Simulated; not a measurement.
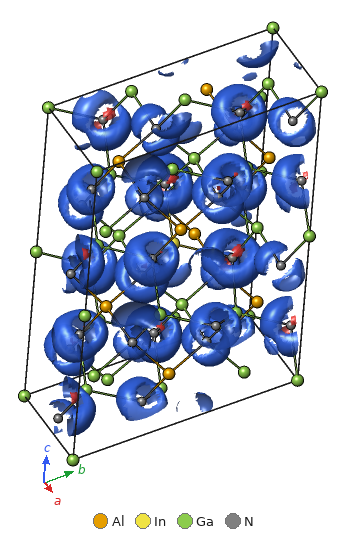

*In on a gallium site in AlGa3N4 (64-site supercell, charge +1 at the neutral defect's positions). Change of density from the neutral defect, for each electron removed, positive where density is lost: blue surfaces at +0.003 and red ones at −0.003 1/Å³, in the supercell (defect at the centre) seen slightly off an axis (the regions close to the nuclei are left out). Cores are masked to 0.8 Å (Al), 0.9 Å (In), 0.8 Å (Ga) and 0.6 Å (N).*

Host space group Pm; k mesh 2×2×1, Gaussian smearing of 0.05 eV; spin-polarised; the charge is compensated by a uniform background, with no correction for the cell's size. The host cell comes from a database of computed structures, not from a measurement. Periodic copies of the defect are only 8.2 Å apart, so its states may overlap. The defect started at one place with small seeded moments; other sites and spin states weren't tried.

All numbers below come from DFT PBE, scalar-relativistic, plane waves, PAW.

In a PAW calculation such maps are meaningful between the atoms, not at the nuclei.

Where does the charge come from or go?

Answer. The map is the change of the whole density, so it holds the host's screening as well as the carrier: under 10 % of it stands above the even share that like atoms far from the site hold, and about 10 % lies on the five atoms within 2.2 Å of the site, out of 64. Shares are sums over atomic cells sized by the Bader volumes. Neither charge state keeps a moment in this calculation; in the one with an odd electron count both spins share partly filled bands, which isn't shown to be the ground state. The charged cell has no gap at its Fermi level and the moment changes by less than the charge: the charge is exchanged largely with partly filled bands or levels, so in this small cell it isn't a clean charge state of the defect, whatever the isolated defect does.

Run times: 4.1 min (charged defect), 19 s (perfect supercell) and 4.2 min (neutral defect), on 8 threads of Arm Neoverse N1 (shared host).
